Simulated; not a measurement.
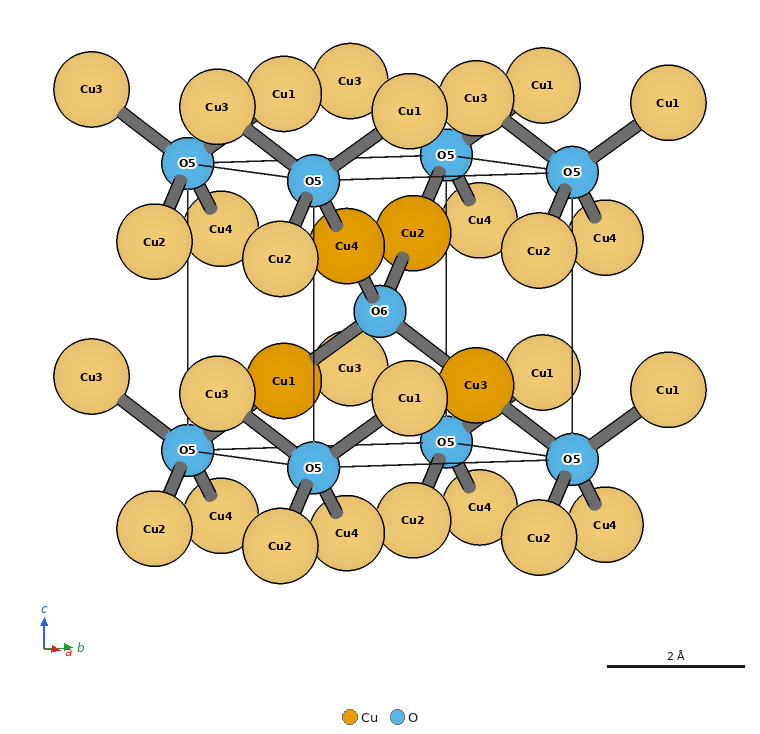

Fig. 1: The input geometry (ball-and-stick view of the cell of the calculation, seen at an oblique angle; neighbours outside the cell are drawn fainter; atoms are numbered from 1 in the order of the input). An atom can appear more than once, as a periodic image. Near neighbours in the periodic cell (some may lie outside the picture): Cu has 2 O at 1.83 Å; O has 4 Cu at 1.83 Å.

**Single-point calculation, with input and output: Cu₂O**

- system: Cu₂O (6 atoms in the cell)
- method: DFT, PBEsol, plane waves, PAW, no spin polarisation

The structure derives from an entry of the Crystallography Open Database. Figures and captions count atoms from 1; the log counts them from 0 in places.

## Input file
```yaml
crystal:
  lattice:
    - [4.2223527955, 0.0, 0.0]
    - [0.0, 4.2223527955, 0.0]
    - [0.0, 0.0, 4.2223527955]
  atoms:
    - { symbol: Cu, position: [0.25, 0.25, 0.25] }
    - { symbol: Cu, position: [0.25, 0.75, 0.75] }
    - { symbol: Cu, position: [0.75, 0.75, 0.25] }
    - { symbol: Cu, position: [0.75, 0.25, 0.75] }
    - { symbol: O, position: [0.0, 0.0, 0.0] }
    - { symbol: O, position: [0.5, 0.5, 0.5] }
basis:
  ecutwfc: 420
kpoints:
  mp_grid: { grid: [12, 12, 12] }
hamiltonian:
  xc: pbesol
scf:
  occupations: { method: tetrahedron }
output:
  forces: true
  eigenvalues: true
  stress: true
```

Launch command:
```bash
dft run input.yaml --threads 4 --pin off --max-ram 10240MiB --backend cpu --events-out ev --progress --plain --runs-dir out
```

## Output
```
Warning: output.forces, output.stress, relax.cell or npt_langevin: where a Kohn–Sham band that disperses or a degenerate level is filled in part under the method tetrahedron, the forces or the stress that this run publishes need not agree with its energy (scf.occupations.method in the input reference, under Limitations); prefer a smearing scheme for the forces or the stress
Engine: dft, x86_64-unknown-linux-gnu
Pseudopotentials: kind: paw
Pseudopotential: Cu, paw, valence charge 19, recommended cutoff 420 eV (normal), Cu.paw
Pseudopotential: O, paw, valence charge 6, recommended cutoff 420 eV (normal), O.paw
Functional definition: PBEsol
  exchange = pbesol_x
  correlation = pbesol_c
Crystal: 6 atoms, lattice volume = 75.277 Å³
Basis set: ecut = 420 eV, 1419 PW (Γ), exchange–correlation on 60×60×60 points (8 copies of the dense FFT grid, shifted against one another)
Bands: 53, of which v1, the nominal top of the filled ones, is band 44 counted from 1 (43 counted from 0)
Symmetry: 48 space group operations
Space group: Pn-3m (ITA 224), of the structure as read, at distance tolerance 4.2e-5 Å
k-points: 84 of 1728
Non-local potential: Cu, projectors of the file, l = 0: 3, l = 1: 2, l = 2: 3, l = 3: 1
Non-local potential: O, projectors of the file, l = 0: 2, l = 1: 2, l = 2: 1
PAW form: soft (Blöchl's): semilocal exchange-correlation on the pseudo side does not see the compensation charge
PAW frozen core: Cu, regenerated for the run's functional, and the local potential with it (the file was generated under x = pbe(κ = 0.804, μ = 0.2195149727645171), c = pbe(β = 0.06672455060314922))
PAW frozen core: O, regenerated for the run's functional, and the local potential with it (the file was generated under x = pbe(κ = 0.804, μ = 0.2195149727645171), c = pbe(β = 0.06672455060314922))
PAW one-centre angular grid: Cu, 590 points (default); XC on 64 Gauss nodes
PAW one-centre angular grid: O, 110 points (default); XC on 64 Gauss nodes
Initial density: superposition of atomic densities (neutral atoms: chi_scale 0, normalization atom), corrected by the library's trained network
Initial wavefunctions: pseudopotential atomic-orbital guess
Functional: x = pbesol(κ = 0.804, μ = 0.12345679012345678), c = pbesol(β = 0.046)
SCF iter   1: F=—  HF=-27473.994949 eV  |F-HF|=—  |Δ(HF+E_count)|=         —  Δρ=2.02e-2  dr2=2.02e-1  ethr=1.77e-3  ⟨swp⟩=6.1  Hψ=15355  notcnv=0
preconditioner: auto → Resta (q_TF=auto, 2.800 Å⁻¹)  ε∞=11.1  [insulator: Δε(μ)=0.555 eV  Ē_g=10.066 eV  n_scr=26 (ndim 8)  ℏωp=32.0 eV  f_vac=0.018  ε∞_Penn≈11.1]
SCF iter   2: F=—  HF=-27473.961903 eV  |F-HF|=—  |Δ(HF+E_count)|=   3.30e-2  Δρ=9.87e-3  dr2=3.80e-2  ethr=2.30e-4  ⟨swp⟩=2.2  Hψ=7885  notcnv=0  defer=243
SCF iter   3: F=—  HF=-27473.947707 eV  |F-HF|=—  |Δ(HF+E_count)|=   1.42e-2  Δρ=4.14e-3  dr2=8.68e-3  ethr=4.32e-5  ⟨swp⟩=2.6  Hψ=7876  notcnv=0  defer=243
SCF iter   4: F=—  HF=-27473.946314 eV  |F-HF|=—  |Δ(HF+E_count)|=   1.39e-3  Δρ=1.44e-3  dr2=1.35e-3  ethr=9.86e-6  ⟨swp⟩=2.3  Hψ=5812  notcnv=0  defer=243
SCF iter   5: F=—  HF=-27473.946102 eV  |F-HF|=—  |Δ(HF+E_count)|=   2.12e-4  Δρ=3.83e-4  dr2=6.87e-5  ethr=1.53e-6  ⟨swp⟩=2.0  Hψ=6262  notcnv=0  defer=243
SCF iter   6: F=—  HF=-27473.946032 eV  |F-HF|=—  |Δ(HF+E_count)|=   6.98e-5  Δρ=7.50e-5  dr2=4.16e-6  ethr=7.81e-8  ⟨swp⟩=2.2  Hψ=6852  notcnv=0  defer=243
SCF iter   7: F=—  HF=-27473.946032 eV  |F-HF|=—  |Δ(HF+E_count)|=   3.26e-7  Δρ=3.95e-5  dr2=9.59e-7  ethr=4.72e-9  ⟨swp⟩=2.6  Hψ=6808  notcnv=0  defer=243
SCF iter   8: F=-27473.946032 eV  HF=-27473.946032 eV  |F-HF|=5.22e-9  |Δ(HF+E_count)|=   2.85e-8  Δρ=5.50e-6  dr2=2.00e-8  ethr=1.14e-10  ⟨swp⟩=5.3  Hψ=18498  notcnv=0
SCF 1 converged in 8 iterations: F = -27473.946032 eV  dr2 = 2.00e-8
  greatest PAW one-centre occupation: 1.000 electrons in one spin orbital (limit 2), on the Cu atom at site 0 (counted from 0), in its partial waves of l = 0
```

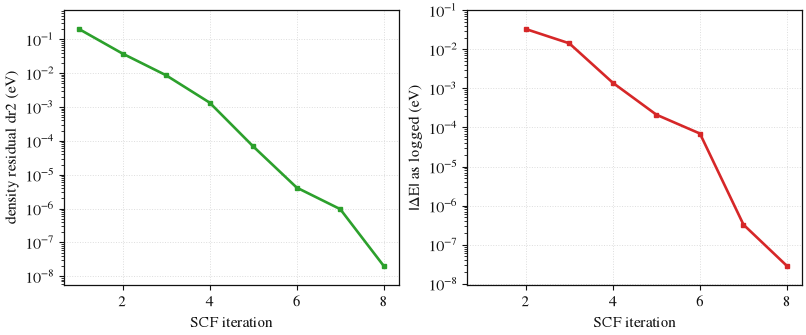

Fig. 2: Convergence of the self-consistent field: density residual dr2 and size of the energy change against the SCF iteration. The residual falls at every step.

```
SCF converged after 8 iterations
Stability not checked: this state was not tested for a lower state beside it, because cold or Methfessel-Paxton smearing, or corrected tetrahedra, fill the levels in a way that the test cannot read (fill_not_monotonic; see scf.lower_state_search)
Free energy (F): -27473.946032 eV
Harris-Foulkes:  -27473.946032 eV  (|F-HF|=5.22e-9)
Internal energy: -27473.946032 eV  (E = F + TS)
E sigma→0 (E₀):  -27473.946032 eV
Fermi energy:    11.297351 eV
--- Per-component energies (eV) ---
  E_band       = -1807.713492
  E_kinetic    = 1545.046357
  E_local      = -19546.433894  (includes V_loc(G=0)·N_el)
  E_nonlocal   = 1682.966065
  E_hartree    = 8520.559774
  E_xc         = -494.752809
  E_vxc        = -639.278879  (∫ρ·V_xc dr)
  E_paw        = -6822.748105  (= ΣΔE_a)
  E_vpaw       = -1891.157866  (= ΣTr[D̂ρ^β])
  E_aug_tail   = 0.005707  (compensation charges beyond the density's cutoff)
  E_ewald      = -12359.484512
  E_core_change = 0.895385  (= ΣΔE_core)
  E_smearing   = -0.000000  (= −TS)
  E_closure    = 0.000000  (closes the sum)
  Σ components = -27473.946032   (vs F -27473.946032, Δ=0.00e0)
--- Forces (eV/Å), atoms counted from 1 ---
  atom   1  Cu     0.00000000     0.00000000    -0.00000000
  atom   2  Cu     0.00000000    -0.00000000     0.00000000
  atom   3  Cu     0.00000000    -0.00000000     0.00000000
  atom   4  Cu     0.00000000    -0.00000000     0.00000000
  atom   5  O      0.00000000     0.00000000     0.00000000
  atom   6  O      0.00000000     0.00000000     0.00000000
  max |Σ_I F_I| component: 2.60e-28 eV/Å
--- Stress (GPa, compression-positive) ---
       -0.010024       0.000000       0.000000
        0.000000      -0.010024       0.000000
        0.000000       0.000000      -0.010024
  P = ⅓ Tr σ = -0.0100 GPa (-0.100 kbar)
--- Band table (eV; the first three rows and the last of 84) ---
  k-point 0: bands = ["-100.5466", "-100.5448", "-100.5448", "-100.5448", "-58.2707", "-58.2541", "-58.2541", "-58.2541", "-58.0136", "-58.0136", "-58.0048", "-58.0048", "-58.0048", "-58.0010", "-58.0010", "-58.0010", "-9.0712", "-8.2462", "3.7168", "3.7168", "3.7168", "6.1875", "6.2697", "6.2697", "6.2697", "8.1318", "8.1318", "8.2550", "8.2550", "8.2550", "9.2045", "9.2045", "9.3174", "9.3174", "9.3174", "9.4713", "9.4713", "9.4713", "9.6855", "9.6855", "9.6855", "11.2974", "11.2974", "11.2974", "11.8580", "12.3512", "12.3512", "19.3241", "19.3241", "19.3241", "20.6084", "20.6084", "20.6084"]
  k-point 1: bands = ["-100.5466", "-100.5449", "-100.5449", "-100.5449", "-58.2704", "-58.2544", "-58.2541", "-58.2541", "-58.0135", "-58.0134", "-58.0050", "-58.0048", "-58.0048", "-58.0012", "-58.0010", "-58.0010", "-9.0572", "-8.2601", "3.7355", "3.7439", "3.7439", "5.9536", "6.1923", "6.1923", "6.4594", "8.1444", "8.1801", "8.2563", "8.3150", "8.3150", "9.2008", "9.2097", "9.3016", "9.3327", "9.3327", "9.4532", "9.4815", "9.4815", "9.6339", "9.6778", "9.6778", "10.9331", "11.2791", "11.2791", "11.9194", "12.4738", "12.7411", "19.1397", "19.2870", "19.2870", "20.1720", "20.4210", "20.4210"]
  k-point 2: bands = ["-100.5465", "-100.5450", "-100.5449", "-100.5449", "-58.2696", "-58.2553", "-58.2541", "-58.2541", "-58.0131", "-58.0128", "-58.0055", "-58.0047", "-58.0047", "-58.0019", "-58.0012", "-58.0012", "-9.0157", "-8.3008", "3.7911", "3.8237", "3.8237", "5.6439", "5.9932", "5.9932", "6.6651", "8.1826", "8.2551", "8.3013", "8.4625", "8.4625", "9.1898", "9.2251", "9.2544", "9.3561", "9.3561", "9.3672", "9.5296", "9.5296", "9.5406", "9.6596", "9.6596", "10.3560", "11.2252", "11.2252", "12.0999", "12.8119", "13.3630", "18.8244", "19.1860", "19.1860", "19.2640", "20.0071", "20.0071"]
  k-point 83: bands = ["-100.5455", "-100.5453", "-100.5453", "-100.5453", "-58.2713", "-58.2540", "-58.2540", "-58.2540", "-58.0128", "-58.0128", "-58.0128", "-58.0015", "-58.0015", "-58.0012", "-58.0012", "-58.0012", "-8.8730", "-8.3327", "3.8241", "3.8241", "3.8241", "5.3321", "5.3321", "5.3321", "7.9045", "7.9045", "7.9045", "8.6558", "8.6558", "8.9142", "8.9142", "8.9142", "9.2658", "9.2658", "9.2658", "9.4844", "9.4844", "9.4844", "9.6288", "9.6288", "10.2640", "10.7081", "10.7081", "10.7081", "13.6239", "13.6239", "13.6239", "16.2315", "16.2315", "16.2315", "18.3013", "19.1952", "25.2537"]
```

## Summary

- outcome: converged
- space group (tolerance 0.01 Å): Pn-3m (224)
- electrons treated: 88
- free energy: −27473.9460 eV
- Fermi energy: 11.297 eV
- gap on the k-point mesh: 0.56 eV
- pressure: −0.01 GPa
- largest force (length of the vector): under 0.001 eV/Å
- hardware: 4 threads of AMD EPYC (Zen 5), 32 GiB of memory available, shared host
- wall time: 1.6 s (CPU time 5.6 s)
- peak memory: 0.6 GiB

## Remarks

Settings chosen away from the usual ones: kpoints.mp_grid.grid set to [12, 12, 12] (from [8, 8, 8]); scf.occupations.width removed; scf.occupations.method set to tetrahedron (from gaussian).
